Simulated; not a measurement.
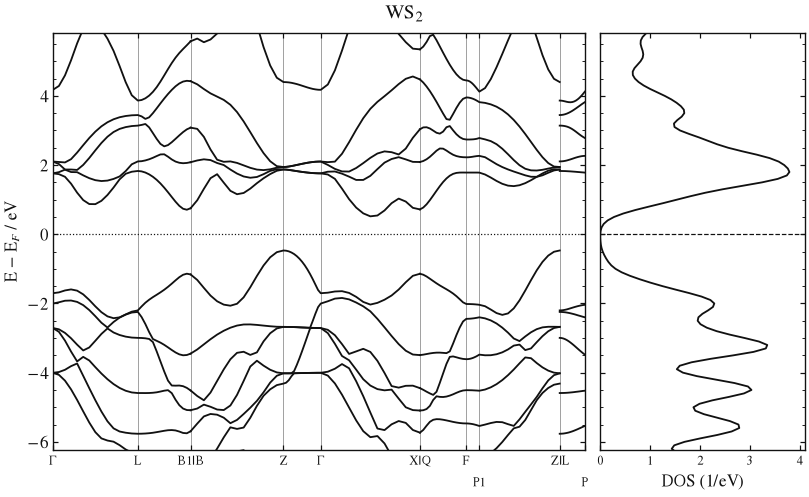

Band structure and density of states. Energies are counted from the Fermi level. The DOS curve is built from the levels of the k mesh with Gaussians 0.55 eV wide, which also blur the band edges; ripples of that width can come from the mesh.

### What lattice type does the k path imply?

A rhombohedral lattice: the path Γ–L–B1|B–Z–Γ–X|Q–F–P1–Z|L–P runs through the special points of its Brillouin zone.

System: WS2, space group R3m (No. 160), 3 atoms in the primitive cell.

```
W S
1.0
     1.57900    0.91164    6.16333
    -1.57900    0.91164    6.16333
     0.00000   -1.82327    6.16333
W S
1 2
Cartesian
  0.0000 0.0000 0.0000
  0.0000 0.0000 10.7427
  0.0000 0.0000 13.8730
```

PBEsol, W d U = 1 eV, built-in PAW, no spin polarisation, no spin-orbit coupling, 10×10×10 k mesh, 420 eV cutoff, Fermi-Dirac smearing of 0.05 eV.

### Is there a gap? Give its size, its kind and where the band edges lie.

The material is gapped. The gap along this path is 0.99 eV and indirect, from the valence-band top at Z to the conduction-band bottom between Γ and X; the smallest direct gap is 1.85 eV, between L and B1.

### How much do the top valence band and the lowest conduction band disperse along the path?

The top valence band spans 2.0 eV and the lowest conduction band 1.4 eV.

Spin-orbit coupling is left out, which matters for W. The PAW data sets were made with another functional. In reduced coordinates of the cell that was run, L is (0.5, 0, 0), B1 is (0.5, 0.181, −0.181), B is (0.819, 0.5, 0.181), Z is (0.5, 0.5, 0.5), X is (0.341, 0, −0.341), Q is (0.659, 0.341, 0), F is (0.5, 0.5, 0), P1 is (0.659, 0.659, 0.181) and P is (0.819, 0.341, 0.341).

Run time: the PBEsol+U band structure behind this (3 atoms in its input) took 10 s of wall time on 2 threads of AMD EPYC 7R13 (Zen 3), with a peak memory of 0.5 GiB. Command: `dft run input.yaml --threads 2 --pin off --max-ram 5632MiB --backend cpu --events-out ev --progress --plain --runs-dir out`. The host was shared, and the program was a development build.
